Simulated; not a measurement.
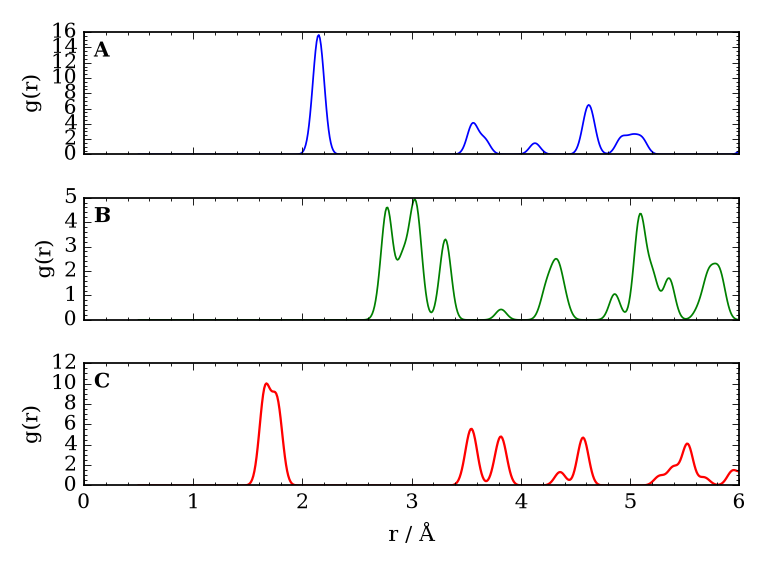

Calculated partial radial distribution functions of VInO4, each distance broadened by a Gaussian of σ = 0.05 Å. Basis of the simulation: coordinates from a relaxation (final pressure about 2.9 GPa) with DFT, PAW plane waves, r2scan.

```
In V O
1.0
     5.70817    0.00000    0.00000
     0.00000    8.44785    0.00000
     0.00000    0.00000    6.54778
In V O
4 4 16
Direct
  0.00000 0.00000 0.00000
  0.00000 0.00000 0.50000
  0.50000 0.50000 0.00000
  0.50000 0.50000 0.50000
  0.50000 0.86182 0.25000
  0.50000 0.13818 0.75000
  0.00000 0.36182 0.25000
  0.00000 0.63818 0.75000
  0.75605 0.97906 0.25000
  0.24395 0.02094 0.75000
  0.75605 0.02094 0.75000
  0.24395 0.97906 0.25000
  0.50000 0.24943 0.95835
  0.50000 0.75057 0.45835
  0.50000 0.75057 0.04165
  0.50000 0.24943 0.54165
  0.25605 0.47906 0.25000
  0.74395 0.52094 0.75000
  0.25605 0.52094 0.75000
  0.74395 0.47906 0.25000
  0.00000 0.74943 0.95835
  0.00000 0.25057 0.45835
  0.00000 0.25057 0.04165
  0.00000 0.74943 0.54165
```

Assign each lettered curve to its atom pair.

panel A is In–O (first distance 2.13–2.16 Å); panel B is O–O (first distance 2.73 Å); panel C is V–O (first distance 1.66 Å).

Tabulate the first and second shells, merging distances less than 0.12 Å apart and averaging over sites.

```csv
pair,first shell (Å),neighbours in it,second shell (Å),neighbours in the second
In–O,2.13–2.16,6 O per In,3.56–3.67,6
O–O,2.73–2.79,3 O per O,2.91–3.06,5.5
V–O,1.66–1.77,4 O per V,3.52–3.56,6
```

Run time: the run behind this (12 atoms in its input) took 1.9 min of wall time on 2 threads of Arm Neoverse V2. Command: `dft run input.yaml --threads 2 --pin off --max-ram 3584MiB --backend cpu --events-out ev --progress --plain --runs-dir out`. The host was shared, so the time is rough. The program was a development build.
